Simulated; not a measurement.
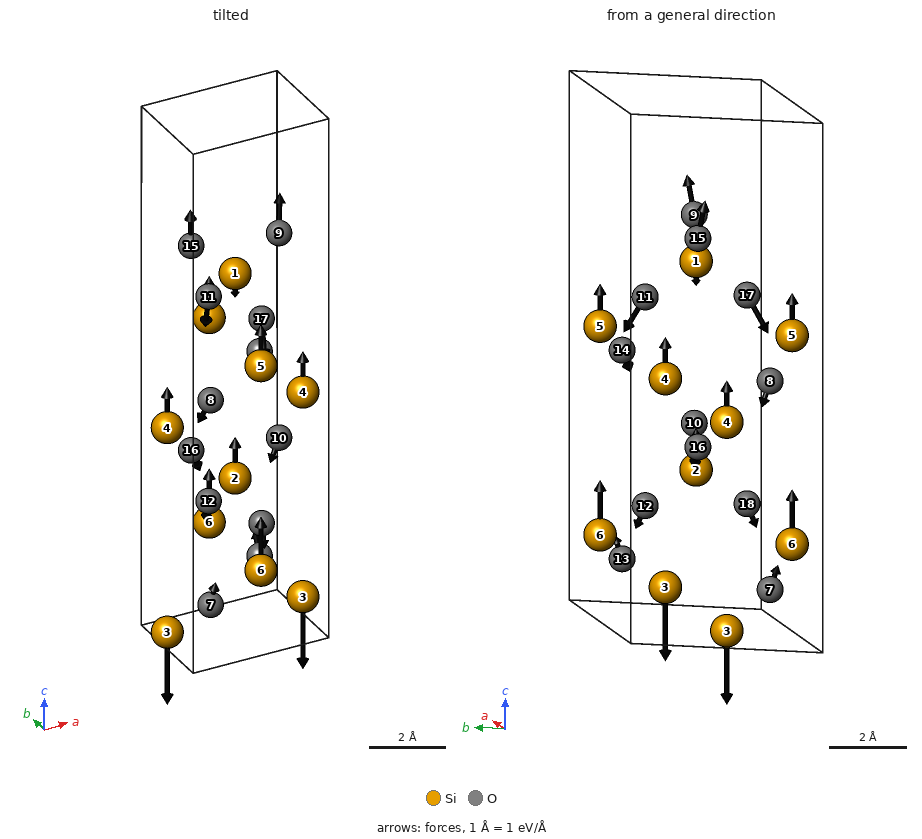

Spheres-only representation of a periodic structure, projected slightly off an axis and from a general direction. The simulation cell is outlined; an atom on or near a face, edge or corner is repeated at each equivalent position. The arrows are the computed forces on the atoms.

System: SiO2. Computed with an electronic-structure code, DFT PBE, scalar-relativistic, plane waves, PAW. Settings: a cutoff energy of 420 eV, a 5×5×2 sampling of the Brillouin zone, Gaussian smearing of 0.05 eV, no spin polarisation.

Is this an equilibrium geometry?

No. The atoms still feel forces of up to about 1.6 eV/Å, far above a usual threshold of 0.01 to 0.03 eV/Å.

Which atom has the biggest force on it?

Si3, about 1.6 eV/Å.

The initial geometry was a structure listed in the Materials Project. The crystal was then opened or pressed together across a cut. It went into a calculation with the program.

The PBE single point behind this (18 atoms in its input) took 50 s of wall time on 2 threads of AMD EPYC 7B13 (Zen 3), with a peak memory of 0.82 GiB. The host was shared with other jobs. The program was a development build.
